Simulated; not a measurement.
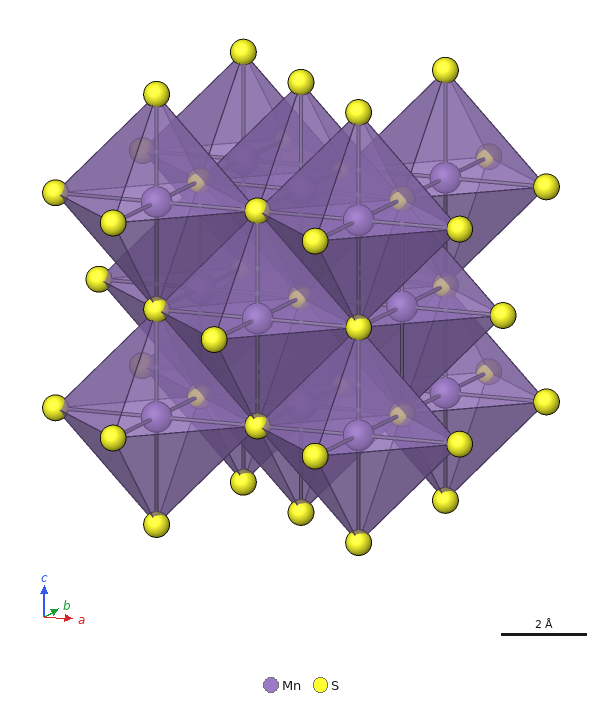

*The structure as given in the input (polyhedral view of the cell 2 times as large as that of the calculation, set on its symmetry axes, seen slightly off an axis; polyhedra are completed across the faces of the cell).*

MnS: single-point calculation (part 1 of 2)

The run: single-point calculation of MnS (Fm-3m, 4 atoms in the cell). Method and program: DFT PBE+U, scalar-relativistic, plane waves, PAW, Ueff = 1 eV on Mn atom 1 d; Ueff = 1 eV on Mn atom 3 d, spin-polarised.

The structure derives from an entry of the Crystallography Open Database. It belongs to a series of runs on one base structure; here: ferromagnetic start, free, natural orbitals of the symmetric run filled by rank. Figures and captions count atoms from 1; the log counts them from 0 in places.

## What the program printed
```
basis.fft_grid_basis auto: the FFT boxes are laid along the combinations [[1, 0, 0], [-1, 1, 0], [0, -1, 1]] of the cell's own vectors, 3.694, 5.224 and 3.694 Å long. The dense box has 25×36×25 points. Along the cell's own vectors, as sized, it would have 25×45×50, 2.50 times as many. Of the 32 symmetry operations that the crystal satisfies within crystal.symmetry.tolerance (time reversal apart; of a slab, those that keep its plane) the dense box along the cell's own vectors carries 4, and the one as laid loses 2 of those. basis.fft_grid_basis: typed keeps the cell's own vectors: state it where this run's energies or levels are differenced outside the engine with another run's, or held beside a run that keeps those vectors. Those combinations have planes normal to reciprocal vector 3, as the cell's own vectors have. Each planar average written beside output.write_density, output.write_potential has a row for each plane of the box: 25. The volumetric files lie along those combinations, not along the cell's own vectors: a cube or XSF file states them, and fields.json those of NumPy files.
Mn: projections on atomic orbitals take those of the free atom [Ne] 3s2 3p6 3d5 4s2, of charge +0.00 (hamiltonian.pseudopotentials.projection_atoms); the dataset's partial waves leave at most 9.0e-7 of an orbital's norm unspanned inside its sphere
S: projections on atomic orbitals take those of the free atom [Ne] 3s2 3p4, of charge +0.00 (hamiltonian.pseudopotentials.projection_atoms); the dataset's partial waves leave at most 1.6e-7 of an orbital's norm unspanned inside its sphere
Engine: dft, x86_64-unknown-linux-gnu
Pseudopotentials: kind: paw
Pseudopotential: Mn, paw, valence charge 15, recommended cutoff 420 eV (normal), Mn.paw
Pseudopotential: S, paw, valence charge 6, recommended cutoff 420 eV (normal), S.paw
Functional definition: PBE
  parameter kappa = 0.804
  parameter beta = 0.06672455060314922
  exchange = pbe_x(kappa = kappa, mu = beta*pi^2/3)
  correlation = pbe_c(beta = beta)
Crystal: 4 atoms, lattice volume = 71.302 Å³
Basis set: ecut = 420 eV, 1417 PW (Γ), FFT grids on a1, −a1+a2, −a2+a3, exchange–correlation on 50×72×50 points (8 copies of the dense FFT grid, shifted against one another)
Bands: 32, of which v1, the nominal top of the filled ones, is band 21 counted from 1 (20 counted from 0)
Symmetry: 32 space group operations
Space group: Fm-3m (ITA 225), of the structure as read, at distance tolerance 4.1e-5 Å
Magnetic group: BNS 225.116 (UNI 1618), of the structure as read, at distance tolerance 4.1e-5 Å
k-points: 40 of 216
Non-local potential: Mn, projectors of the file, l = 0: 3, l = 1: 2, l = 2: 3, l = 3: 1
Non-local potential: S, projectors of the file, l = 0: 2, l = 1: 2, l = 2: 2
PAW form: soft (Blöchl's): semilocal exchange-correlation on the pseudo side does not see the compensation charge
PAW one-centre angular grid: Mn, 590 points (default); XC on 64 Gauss nodes
PAW one-centre angular grid: S, 110 points (default); XC on 64 Gauss nodes
Initial density: superposition of atomic densities (chi_scale 0.1, normalization cell, long waves kept (reshape's long-wave potential 0.00 eV rms))
Starting moments: Σ|m| = 10 μB on 2 of 4 sites
Initial wavefunctions: pseudopotential atomic-orbital guess
Functional: x = pbe(κ = 0.804, μ = 0.2195149727645171), c = pbe(β = 0.06672455060314922)
SCF iter   1: F=—  HF=-9604.593542 eV  |F-HF|=—  |Δ(HF+E_count)|=         —  Δρ=1.07e-1 (↑2.76e-2 ↓1.07e-1)  dr2=1.18e1  dr2_m=1.20e0  M=8.642 μB ∫|m|=8.642 μB  β_m=0.30  ethr=3.10e-3  ⟨swp⟩=5.0  Hψ=9484  notcnv=0
preconditioner: auto → Kerker (q_TF=auto, 2.498 Å⁻¹)  [metal: Δε(μ)=0.008 eV  Ē_g=8.752 eV  σ=0.050 eV  W_gap=0.09  n_scr=20 (ndim 8)  ℏωp=22.4 eV  f_vac=0.000  D(μ)=2.51/eV (n_scr^D=20)]
spin=Collinear: Kerker preconditioning applied to the charge; magnetization (m = ρ↑ − ρ↓) channel mixes plain (no charge-response kernel on spin).
SCF iter   2: F=—  HF=-9603.257238 eV  |F-HF|=—  |Δ(HF+E_count)|=    1.34e0  Δρ=3.17e-2 (↑1.61e-2 ↓3.17e-2)  dr2=5.75e-1  dr2_m=2.88e-1  M=9.275 μB ∫|m|=9.275 μB  β_m=0.30  ethr=3.10e-3  ⟨swp⟩=2.9  Hψ=5660  notcnv=0  defer=300
SCF iter   3: F=—  HF=-9603.399224 eV  |F-HF|=—  |Δ(HF+E_count)|=   1.42e-1  Δρ=1.77e-2 (↑1.57e-2 ↓1.77e-2)  dr2=1.41e-1  dr2_m=1.46e-1  M=9.387 μB ∫|m|=9.387 μB  β_m=1.00  ethr=1.37e-3  ⟨swp⟩=2.1  Hψ=3508  notcnv=0  defer=283
SCF iter   4: F=—  HF=-9603.668596 eV  |F-HF|=—  |Δ(HF+E_count)|=   2.69e-1  Δρ=5.85e-3 (↑5.61e-3 ↓5.85e-3)  dr2=8.51e-2  dr2_m=2.26e-3  M=9.492 μB ∫|m|=9.492 μB  β_m=1.00  ethr=3.35e-4  ⟨swp⟩=2.5  Hψ=4799  notcnv=0  defer=283
SCF iter   5: F=—  HF=-9603.650459 eV  |F-HF|=—  |Δ(HF+E_count)|=   1.81e-2  Δρ=3.03e-3 (↑3.03e-3 ↓2.55e-3)  dr2=2.33e-2  dr2_m=9.07e-5  M=9.482 μB ∫|m|=9.482 μB  β_m=1.00  ethr=2.03e-4  ⟨swp⟩=2.0  Hψ=3408  notcnv=0  defer=283
SCF iter   6: F=—  HF=-9603.644092 eV  |F-HF|=—  |Δ(HF+E_count)|=   6.37e-3  Δρ=3.77e-3 (↑2.49e-3 ↓3.77e-3)  dr2=2.54e-2  dr2_m=4.22e-4  M=9.429 μB ∫|m|=9.429 μB  β_m=0.30  ethr=5.55e-5  ⟨swp⟩=2.1  Hψ=3889  notcnv=0  defer=283
Mixer restart at iter 6: flushing history
spin-set hold released at iteration 6 (site moments contracting): the magnetisation degrees of freedom join the quasi-Newton model from the next iteration; the mixer history was flushed
SCF iter   7: F=—  HF=-9603.641309 eV  |F-HF|=—  |Δ(HF+E_count)|=   2.78e-3  Δρ=2.29e-3 (↑7.43e-4 ↓2.29e-3)  dr2=6.44e-3  dr2_m=5.16e-4  M=9.432 μB ∫|m|=9.432 μB  β_m=0.61  ethr=5.55e-5  ⟨swp⟩=2.2  Hψ=3374  notcnv=0  defer=283
SCF iter   8: F=—  HF=-9603.640657 eV  |F-HF|=—  |Δ(HF+E_count)|=   6.51e-4  Δρ=1.13e-3 (↑7.04e-4 ↓1.13e-3)  dr2=2.07e-3  dr2_m=3.65e-5  M=9.427 μB ∫|m|=9.427 μB  β_m=0.57  ethr=1.53e-5  ⟨swp⟩=1.8  Hψ=3484  notcnv=0  defer=283
SCF iter   9: F=—  HF=-9603.640194 eV  |F-HF|=—  |Δ(HF+E_count)|=   4.63e-4  Δρ=3.27e-4 (↑3.27e-4 ↓1.39e-4)  dr2=2.54e-5  dr2_m=3.07e-5  M=9.429 μB ∫|m|=9.429 μB  β_m=0.79  ethr=4.92e-6  ⟨swp⟩=2.4  Hψ=3803  notcnv=0  defer=283
SCF iter  10: F=—  HF=-9603.640215 eV  |F-HF|=—  |Δ(HF+E_count)|=   2.14e-5  Δρ=5.97e-5 (↑5.97e-5 ↓2.32e-5)  dr2=2.55e-6  dr2_m=4.63e-7  M=9.429 μB ∫|m|=9.429 μB  β_m=0.89  ethr=6.06e-8  ⟨swp⟩=2.4  Hψ=3985  notcnv=0  defer=283
SCF iter  11: F=—  HF=-9603.640217 eV  |F-HF|=—  |Δ(HF+E_count)|=   1.16e-6  Δρ=9.24e-6 (↑8.44e-6 ↓9.24e-6)  dr2=2.63e-7  dr2_m=7.96e-10  M=9.429 μB ∫|m|=9.429 μB  β_m=0.89  ethr=6.07e-9  ⟨swp⟩=2.4  Hψ=3368  notcnv=0  defer=283
Mixer restart at iter 11: flushing history
SCF iter  12: F=—  HF=-9603.640220 eV  |F-HF|=—  |Δ(HF+E_count)|=         —  Δρ=9.68e-6 (↑9.14e-6 ↓9.68e-6)  dr2=2.89e-7  dr2_m=8.32e-10  M=9.429 μB ∫|m|=9.429 μB  β_m=0.89  ethr=6.25e-10  ⟨swp⟩=1.0  Hψ=2277  notcnv=0  defer=283
SCF iter  13: F=—  HF=-9603.646428 eV  |F-HF|=—  |Δ(HF+E_count)|=   6.21e-3  Δρ=1.61e-4 (↑8.26e-5 ↓1.61e-4)  dr2=1.07e-5  dr2_m=6.14e-6  M=9.435 μB ∫|m|=9.435 μB  β_m=0.95  ethr=6.25e-10  ⟨swp⟩=3.1  Hψ=3899  notcnv=0  defer=283
SCF iter  14: F=—  HF=-9603.646557 eV  |F-HF|=—  |Δ(HF+E_count)|=   1.29e-4  Δρ=7.53e-5 (↑7.53e-5 ↓5.21e-5)  dr2=5.69e-6  dr2_m=5.39e-7  M=9.437 μB ∫|m|=9.437 μB  β_m=0.95  ethr=6.25e-10  ⟨swp⟩=3.1  Hψ=4820  notcnv=0  defer=283
SCF iter  15: F=—  HF=-9603.646558 eV  |F-HF|=—  |Δ(HF+E_count)|=   1.22e-6  Δρ=5.92e-5 (↑5.92e-5 ↓4.01e-5)  dr2=5.09e-6  dr2_m=2.12e-7  M=9.437 μB ∫|m|=9.437 μB  β_m=0.79  ethr=6.25e-10  ⟨swp⟩=3.1  Hψ=4601  notcnv=0  defer=283
SCF iter  16: F=—  HF=-9603.646557 eV  |F-HF|=—  |Δ(HF+E_count)|=   1.26e-6  Δρ=6.23e-6 (↑5.69e-6 ↓6.23e-6)  dr2=1.11e-7  dr2_m=2.57e-9  M=9.437 μB ∫|m|=9.437 μB  β_m=0.89  ethr=6.25e-10  ⟨swp⟩=2.0  Hψ=3975  notcnv=0  defer=283
SCF iter  17: F=-9603.646557 eV  HF=-9603.646557 eV  |F-HF|=1.64e-9  |Δ(HF+E_count)|=   2.41e-8  Δρ=1.37e-6 (↑1.37e-6 ↓1.28e-6)  dr2=5.93e-9  dr2_m=3.14e-11  M=9.437 μB ∫|m|=9.437 μB  ethr=2.38e-10  ⟨swp⟩=11.8  Hψ=15805  notcnv=0
SCF 1 converged in 17 iterations: F = -9603.646557 eV  dr2 = 5.93e-9
  greatest PAW one-centre occupation: 1.003 electrons in one spin orbital (limit 2), on the Mn atom at site 2 (counted from 0), in its partial waves of l = 1
```

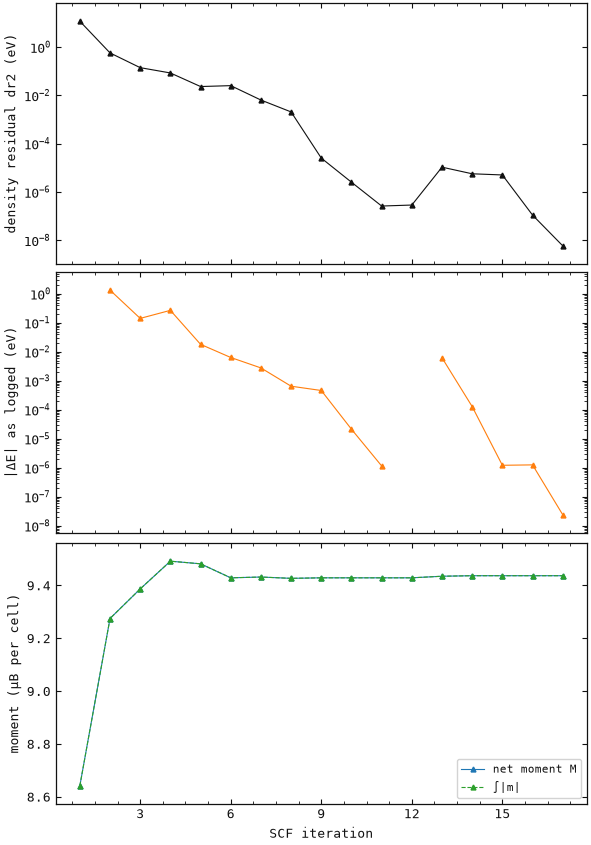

*Convergence of the self-consistent field: density residual dr2, size of the energy change and magnetic moment against the SCF iteration.*

The residual comes down, with one marked jump up, by a factor of about 40, at step 13. The net moment goes from 8.6 to 9.4 μB per cell.

```
SCF converged after 17 iterations
Magnetization: 9.4374 μB (25.7187 up, 16.2813 down)
Absolute magnetization: 9.4374 μB (∫|ρ↑−ρ↓|, with the PAW one-centre terms)
Spin contamination: 0.0603 ħ² per cell (⟨S²⟩ above its minimum at these occupations)
Per-site moments (μB) at R_I (Å): [(4.219460051588543, 1.0775530796250001), (0.1497351538520504, 1.0775530796250001), (4.219460051588541, 1.0775530796250001), (0.14973515385204964, 1.0775530796250001)]
Free energy (F): -9603.646557 eV
Harris-Foulkes:  -9603.646557 eV  (|F-HF|=1.64e-9)
Internal energy: -9603.643751 eV  (E = F + TS)
E sigma→0 (E₀):  -9603.645154 eV
Entropy (-TS):   -0.002806 eV (-0.702 meV/atom)
Fermi energy:    10.190235 eV
--- Per-component energies (eV) ---
  E_band       = -600.075284
  E_kinetic    = 811.055483
  E_local      = -4928.082432  (includes V_loc(G=0)·N_el)
  E_nonlocal   = 561.779048
  E_hartree    = 2021.029886
  E_xc         = -415.612882
  E_vxc        = -457.888161  (∫ρ·V_xc dr)
  E_hubbard    = -0.006550  (on-site DFT+U / exact-exchange correction)
  E_vhub       = -0.013100  (the Hubbard potential's part of the band-sum identity)
  E_paw        = -3815.000598  (= ΣΔE_a)
  E_vpaw       = -628.981387  (= ΣTr[D̂ρ^β])
  E_aug_tail   = -0.000016  (compensation charges beyond the density's cutoff)
  E_ewald      = -3838.805689
  E_smearing   = -0.002806  (= −TS)
  E_closure    = 0.000000  (closes the sum)
  Σ components = -9603.646557   (vs F -9603.646557, Δ=0.00e0)
DFT+U double counting: amf (around mean field; hamiltonian.hubbard.double_counting)
--- Specified on-site occupations, and those of the state reported ---
  electrons in the specified blocks: 9.9000 specified, 10.8507 found
  site 0 (l=d) ↓: largest change of an orbital's occupation 0.1228; electrons 0.1000 specified, 0.5196 found; spectral distance 0.2004
  site 2 (l=d) ↓: largest change of an orbital's occupation 0.1228; electrons 0.1000 specified, 0.5196 found; spectral distance 0.2004
  site 2 (l=d) ↑: largest change of an orbital's occupation 0.0257; electrons 4.8500 specified, 4.9058 found; spectral distance 0.0470
  site 0 (l=d) ↑: largest change of an orbital's occupation 0.0257; electrons 4.8500 specified, 4.9058 found; spectral distance 0.0470
--- Forces (eV/Å), atoms counted from 1 ---
  atom   1  Mn    -0.00000000    -0.00000000    -0.00000000
  atom   2  S     -0.00000000     0.00000000     0.00000000
  atom   3  Mn     0.00000000     0.00000000    -0.00000000
  atom   4  S     -0.00000000     0.00000000    -0.00000000
  max |Σ_I F_I| component: 1.62e-29 eV/Å
--- Stress (GPa, compression-positive) ---
       -3.268160       0.000000       0.000000
        0.000000      -3.727134      -0.000000
       -0.000000      -0.000000      -3.727134
  P = ⅓ Tr σ = -3.5741 GPa (-35.741 kbar)
--- Band table (eV; the first three rows and the last of 80) ---
  k-point 0 ↑: bands = ["-71.7208", "-71.7202", "-40.4744", "-40.4744", "-40.4714", "-40.4714", "-40.4706", "-40.4635", "-4.3410", "-2.9016", "4.3233", "6.3026", "6.7314", "6.7314", "6.8105", "6.8182", "6.8182", "6.9524", "6.9526", "7.1971", "7.4572", "7.4572", "7.9620", "8.3181", "8.3181", "8.3189", "10.9980", "11.8221", "15.6153", "18.6728", "18.6768", "18.6768"]
```

Timing: the run behind this (4 atoms in its input) needed 6 s (wall time) on 2 threads of Intel Xeon 6975P-C (Granite Rapids), with a peak memory of 0.6 GiB. The command was `dft run input.yaml --threads 2 --pin off --max-ram 3072MiB --backend cpu --events-out ev --progress --plain --runs-dir out`. The host was shared, and the program was a development build.
